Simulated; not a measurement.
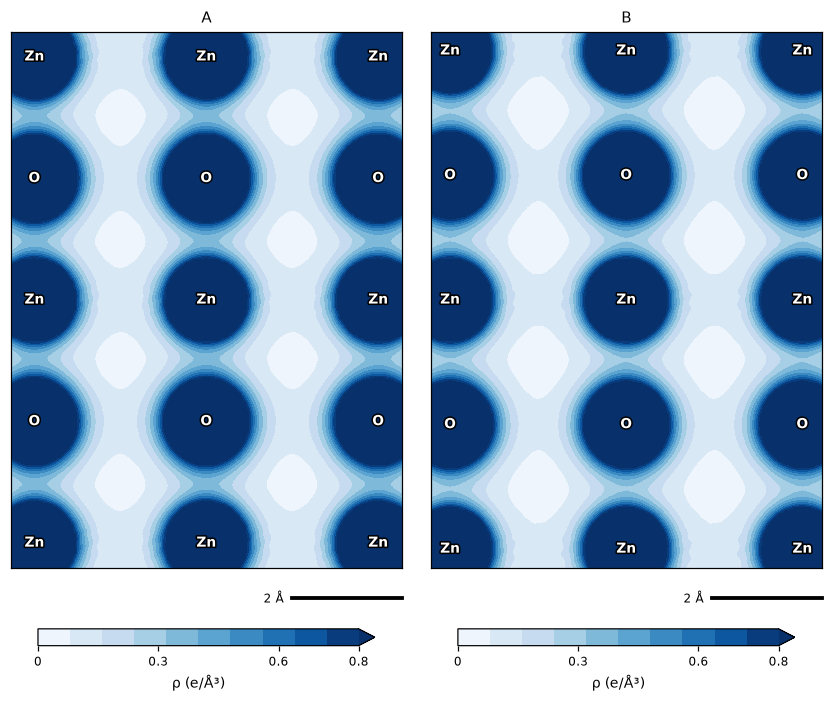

ZnO. The valence pseudo-density of two cells that differ in size, on the (101̄) plane of each (indices in the axes of the calculation cell), at one length scale and on one colour scale; one has 10.8 and the other 11.6 Å³ an atom.

Method: DFT PBE, scalar-relativistic, plane waves, PAW.

The larger cell:

```
Zn O
1.0
     0.00000    2.26516    2.26516
     2.26516    0.00000    2.26516
     2.26516    2.26516    0.00000
Zn O
1 1
Direct
  0.00000 0.00000 0.00000
  0.50000 0.50000 0.50000
```

The smaller cell: a = 3.126 Å, b = 3.126 Å, c = 3.126 Å, α = 60.00°, β = 60.00°, γ = 60.00°.

Q: Which is the denser cell? Describe the effect of the change.

A: Panel A is the smaller cell, by 7 % in volume. From the larger cell to the smaller, the shortest Zn–O contact goes from 2.27 to 2.21 Å, and the density at its midpoint from 0.32 to 0.35 e/Å³; the pressure goes from −16 to −9 GPa.

Timing: of two timed runs behind this (PBE single point; inputs of 2 atoms), the shorter needed 3.4 s of wall time and the longer 3.5 s, on one thread (processor not recorded). The program was a development build.
